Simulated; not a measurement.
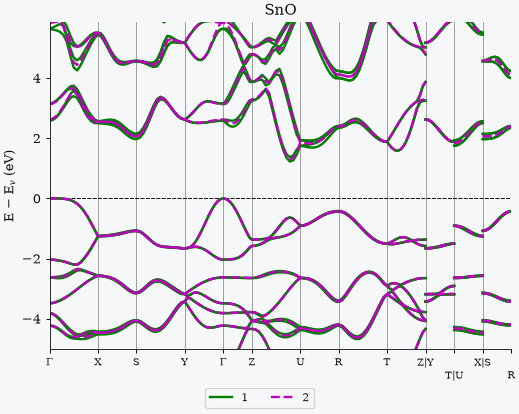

Band structures of SnO, space group Pmn2_1 (No. 31), 4 atoms in the cell (a = 3.36 Å, b = 5.67 Å, c = 4.22 Å, α = 90.00°, β = 90.00°, γ = 90.00°), by two methods on the same cell. Each is counted from its own valence-band top.

Question: Which curve is which? The methods: PBEsol+SOC, PBEsol.

Answer: 1 is PBEsol+SOC; 2 is PBEsol. PBEsol+SOC gives a gap of 1.23 eV along the path and PBEsol gives a gap of 1.30 eV along the path. Spin-orbit coupling splits levels that are degenerate without it.

Settings. PBEsol+SOC: built-in PAW, spin-orbit coupling, no magnetisation, 8×5×6 k mesh, 420 eV cutoff, Fermi-Dirac smearing of 0.05 eV. PBEsol: built-in PAW, no spin polarisation, no spin-orbit coupling, 8×5×6 k mesh, 420 eV cutoff, Fermi-Dirac smearing of 0.05 eV.

In reduced coordinates of the cell that was run, X is (−0.5, 0, 0), S is (−0.5, 0, −0.5), Y is (0, 0, −0.5), Z is (0, −0.5, 0), U is (−0.5, −0.5, 0), R is (−0.5, −0.5, −0.5) and T is (0, −0.5, −0.5). Bands are joined in order of energy. The PAW data sets were made with another functional. LDA, GGA and most meta-GGA functionals understate gaps. The usual form of SnO is litharge (tetragonal).

Wall-clock times with 4 atoms in the input: PBEsol band structure, 22 s; PBEsol band structure with spin-orbit coupling, 99 s. They ran on 2 threads of Arm Neoverse V2. Each time covers all that its run computed. The hosts were shared, so the times are rough. The program was a development build.
